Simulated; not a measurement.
**K$_{3}$NbHOF$_{7}$: density, localisation and related maps**

K$_{3}$NbHOF$_{7}$, 52 atoms, a = 8.84 Å, b = 14.05 Å, c = 6.83 Å, α = 90.00°, β = 93.43°, γ = 90.00°.

Space group C2/c.

All numbers below come from DFT, PBE, plane-wave PAW, default files, scalar-relativistic.

In a PAW calculation such maps are meaningful between the atoms, not at the nuclei.

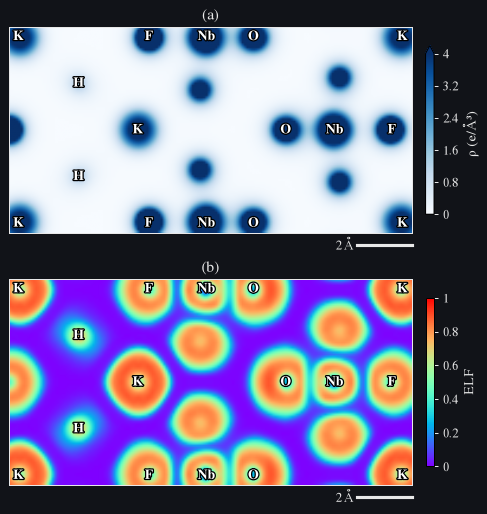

Figure 1. (a) valence electron density; (b) ELF on the (100) plane of the conventional cell.

Interpret the plot.

The section cuts through K, Nb, H, O and F sites. Atoms just off the plane (F, 0.4 Å away) can leave unmarked features too. Nb–O (1.76 Å): ρ is about 1.6 e/Å³ halfway; the ELF peaks at about 0.75 in the valence shell of O, 0.5 Å from its nucleus, and drops to about 0.35 between the two atoms. Nb–F (2.10 Å): the density is about 0.63 e/Å³ at the midpoint; the ELF peaks at about 0.80 in the valence shell of F, 0.6 Å from its nucleus, and drops to about 0.15 between the two atoms; no shared electron pair shows on this line. Between the atoms the lowest density in this plane is 0.009 e/Å³. The features right at K and Nb lie inside the PAW spheres, where the map follows smoothed inner orbitals and isn't to be read closely.

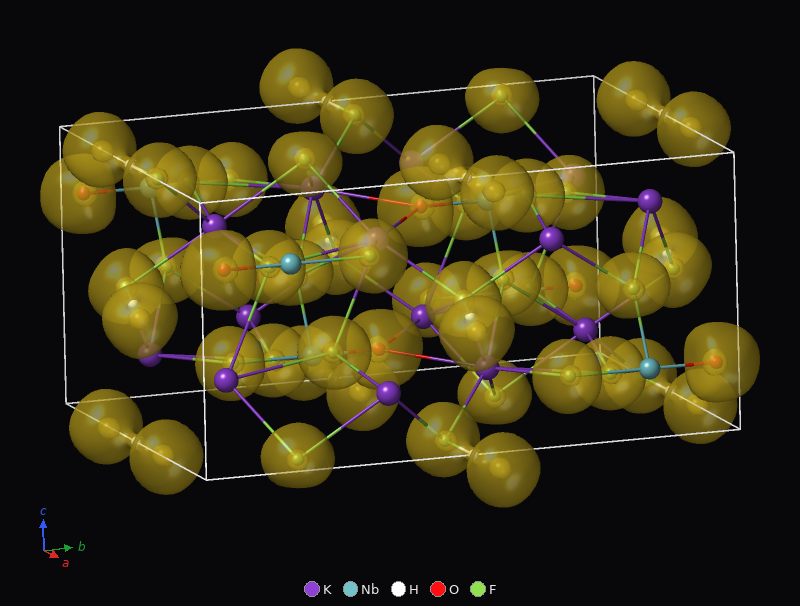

Figure 2. Isosurface of the ELF at 0.65 (yellow), seen slightly off an axis. Only the valence region is drawn (cores and ρ < 0.01 e/Å³ removed). Sticks mark near contacts.

What do the ELF domains correspond to?

The surface consists of 20 regions wrapped around F (the valence shell of each), four regions wrapped around O (the valence shell of each) and four joined regions spread over several atoms (F, H), in which their bonds and any lone pairs are merged, counted in one cell of 52 atoms. Any copies at cell faces, edges or corners count once.


F–H (1.14 Å): the ELF peaks at about 0.80 between the atoms.

Metal or insulator at this level of theory?

It is gapped, with a Kohn–Sham gap of 4.4 eV on the k-point mesh (the band edges may lie off the mesh, which would make the gap smaller).

Timing: the run behind this (26 atoms in its input) took 1.7 min on 4 threads of Intel Xeon at 2.7 GHz, with a peak memory of 1.6 GiB. The command was `dft run input.yaml --threads 4 --pin off --max-ram 8192MiB --backend cpu --events-out ev --progress --plain --runs-dir out`. The host was shared, so the time is rough. The program was a development build.
